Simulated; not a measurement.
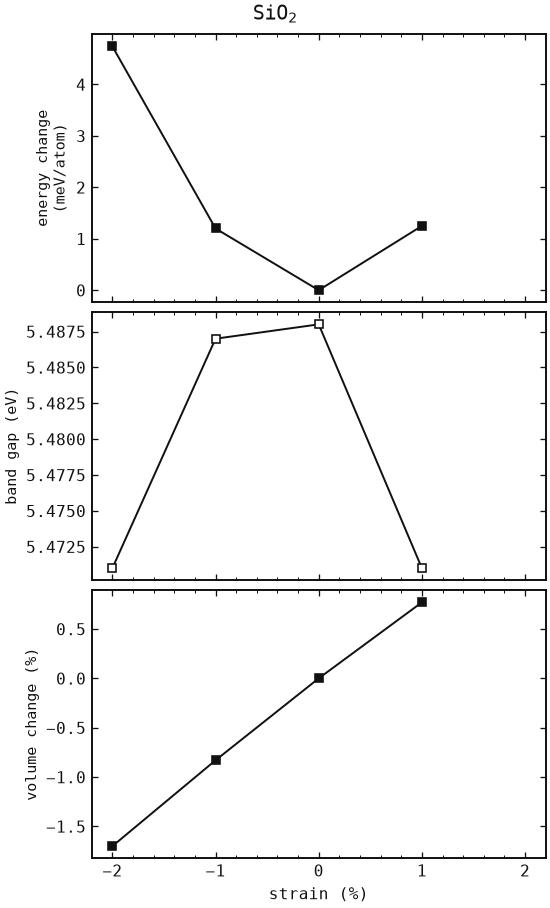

The picture above shows the energy change, band gap and volume change against strain for SiO₂, space group P6_422 (No. 181).

Cell as given: a = 5.039 Å, b = 5.039 Å, c = 5.525 Å, α = 90.00°, β = 90.00°, γ = 120.00°; 9 atoms.

How it was computed, with an electronic-structure code: energy, stress and cell of a relaxed crystal along a series of strains, atoms and what the cell freedom names relaxed within the symmetry; plane waves with PAW datasets, Γ-centred k mesh; energies extrapolated to zero smearing. Level: LDA, no spin polarisation.

wave cutoff 420 eV; k mesh 6×6×4; occupations Gaussian; smearing width 0.02 eV; strain kind biaxial in the ab plane; cell freedom length and tilt of c free.

The point at strain 2 % is left out of the plot. What does the calculation give there?

```tsv
strain (%)	energy change (meV/atom)	band gap (eV)	volume change (%)
2	4.80	5.431	1.47
```

Cost: 5 timed runs behind this (inputs of 9 atoms) needed 2.7 to 70 s of wall time each (median 58 s), on 2 threads of Intel Xeon at 2.5 GHz (Skylake/Cascade Lake) or virtual AMD Turin (Zen 5). The hosts were shared, and the program was a development build.
